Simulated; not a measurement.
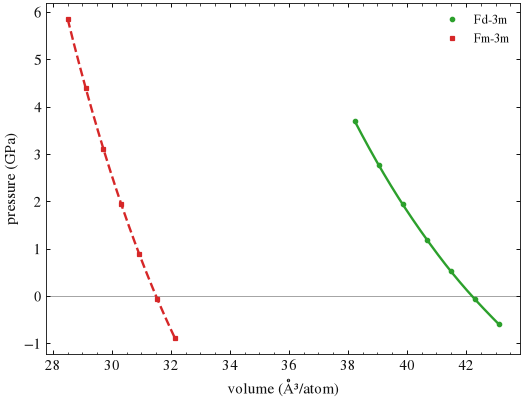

Method: plane-wave DFT, no spin polarisation; energies at scaled volumes of the given cell, shape and fractions fixed, counted from the fit's minimum, third-order Birch-Murnaghan fit. Level: PBE0.

```tsv
setting	value
occupations	Fermi–Dirac
smearing width	0.05 eV
potentials	built-in PAW
wave cutoff	420 eV
density cutoff	1680 eV
```

Caption: Pressure against volume, with one curve for each structure, for Pb.

Settings that differ: Fd-3m: k mesh 4×4×4; Fm-3m: k mesh 6×6×6.

The fitted equilibrium volumes, smallest first, are Fm-3m 31.498, Fd-3m 42.203 Å³/atom. The fitted bulk moduli, smallest first, are Fd-3m 29.4, Fm-3m 46.6 GPa. For Fd-3m, the pressure falls from 3.69 GPa at volume 38.23 Å³/atom to −0.60 GPa at 43.11 Å³/atom, and changes sign near 42.20 Å³/atom. For Fm-3m, the pressure falls from 5.85 GPa at volume 28.50 Å³/atom to −0.90 GPa at 32.14 Å³/atom, and changes sign near 31.50 Å³/atom.

Caveats: coarse k mesh; spin-orbit coupling left out, heavy elements.

Cost: of two timed runs behind this (PBE0 equation of state), the shorter needed 1.9 min of wall time and the longer 8.1 min, on 2 threads of AMD EPYC 7R13 (Zen 3) or Intel Xeon at 2.5 GHz (Skylake/Cascade Lake). The hosts were shared, so the times are rough. The program was a development build.
